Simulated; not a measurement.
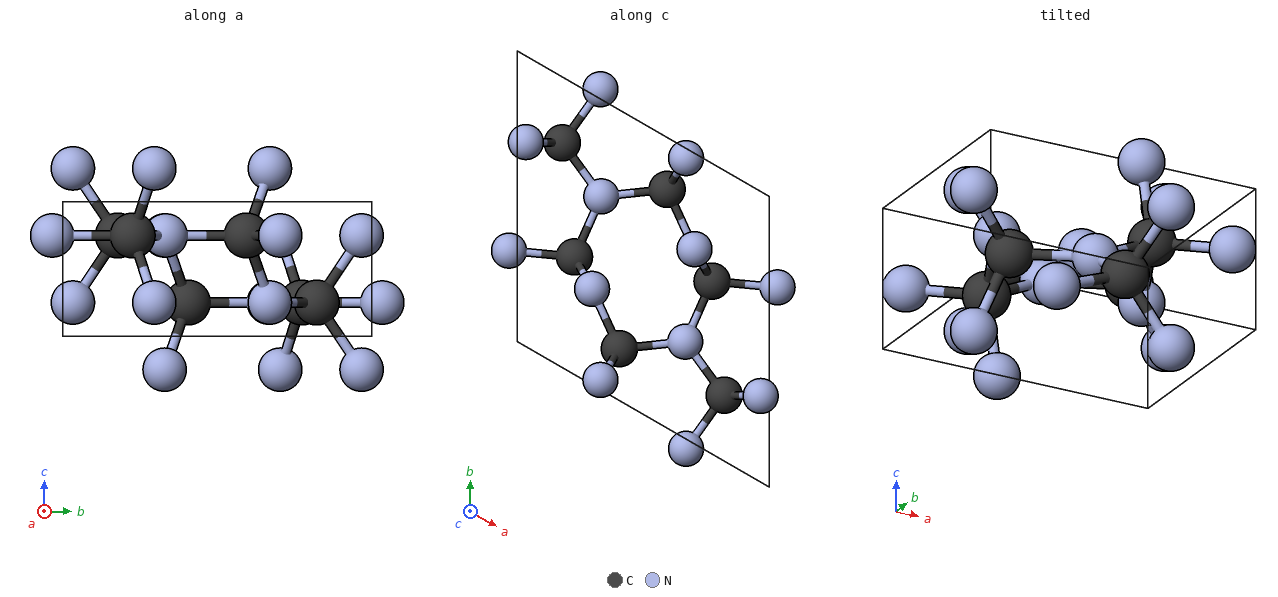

Ball-and-stick drawing of the structure, looking along the a axis, along the c axis and slightly off an axis. The edges of the conventional unit cell are marked. Some neighbours outside the box are added.

Lattice parameters: a = 6.45 Å, b = 6.45 Å, c = 2.42 Å, α = 90.00°, β = 90.00°, γ = 120.00°.

The composition is C3N4.

Which of the 230 space groups is it?

P6_3/m (No. 176), with C on 6h, N on 6h and N on 2c.

What is the coordination of N?

Three C in a distorted trigonal planar arrangement at about 1.5 Å.

What is C bonded to?

Each C has four N in a tetrahedral arrangement at about 1.5 Å.

Is the bonded network molecular, chain-like, layered or three-dimensional?

The bonds build a three-dimensional framework.

The structure comes from a structure listed in the Materials Project. The geometry was optimised with DFT PBE, scalar-relativistic, plane waves, PAW.

Time and hardware: the PBE cell relaxation behind this (14 atoms in its input) needed 23 s on 4 threads of Arm Neoverse V1, with a peak memory of 0.51 GiB. The host was shared, so the time is rough. The program was a development build.
